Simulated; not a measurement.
System: ZrRu, space group Pm-3m (No. 221).

Structure:
```yaml
crystal:
  lattice:
    - [3.27014, 0.00000, 0.00000]
    - [0.00000, 3.27014, 0.00000]
    - [0.00000, 0.00000, 3.27014]
  atoms:
    - { symbol: Zr, position: [0.50000, 0.50000, 0.50000] }
    - { symbol: Ru, position: [0.00000, 0.00000, 0.00000] }
```

How it was computed, with an electronic-structure code: energy, stress and cell of a relaxed crystal along a series of strains, atoms and what the cell freedom names relaxed within the symmetry; plane waves with PAW datasets, Γ-centred k mesh; energies extrapolated to zero smearing. Level: PBE, no spin polarisation.

wave cutoff 420 eV; k mesh 14×14×14; occupations Gaussian; smearing width 0.1 eV; strain kind biaxial in the ab plane; cell freedom length and tilt of c free.

Predict the energy change, volume change and c/a against strain. The strain takes the values −4.5, −3.0, −1.5, 0.0, 1.5, 3.0, 4.5 %.

The energy rises on both sides of the starting structure, which is therefore the lowest of these points. The energy change is 82.89 meV/atom at strain −4.5 % and 77.16 meV/atom at 4.5 %; the lowest computed point is at strain 0.0 % (0.00 meV/atom), and no other minimum shows. The volume change rises from −5.05 % at strain −4.5 % to 6.50 % at 4.5 %. The c/a falls from 1.0901 at strain −4.5 % to 0.9333 at 4.5 %.

| strain (%) | energy change (meV/atom) | volume change (%) | c/a |
| --- | --- | --- | --- |
| −4.5 | 82.89 | −5.05 | 1.0901 |
| −3.0 | 37.44 | −3.72 | 1.0549 |
| −1.5 | 9.32 | −1.98 | 1.0257 |
| 0.0 | 0.00 | 0.00 | 1.0000 |
| 1.5 | 8.97 | 2.10 | 0.9764 |
| 3.0 | 35.05 | 4.28 | 0.9543 |
| 4.5 | 77.16 | 6.50 | 0.9333 |

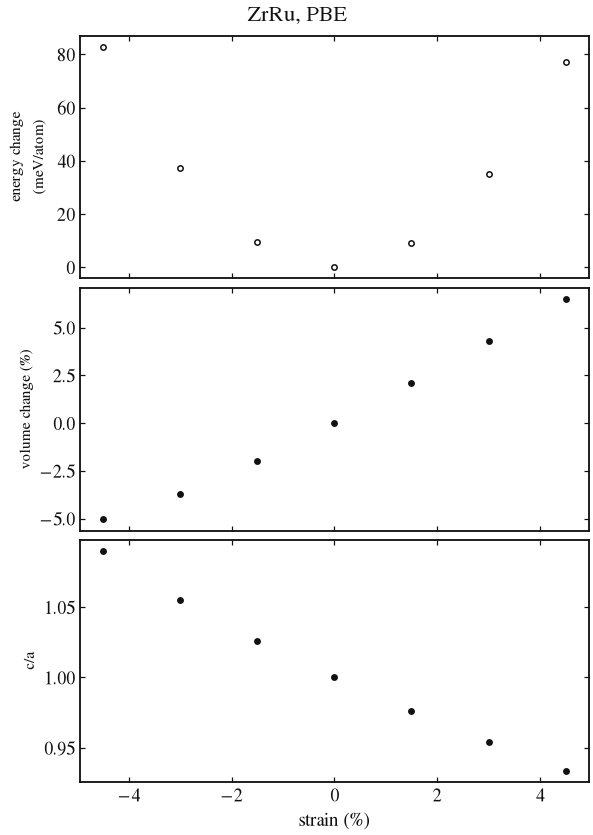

Wall time of the runs with 2 atoms in the input: PBE single point, 6.4 s; PBE cell relaxation (6 runs), 26 to 59 s each. They ran on one thread (processor not recorded). Launch command of the longest: `dft run input.yaml --threads 1 --pin off --max-ram 1331MiB --backend cpu --events-out ev --progress --plain --runs-dir out`. The times give a sense of scale, and aren't a controlled comparison. The program was a development build.
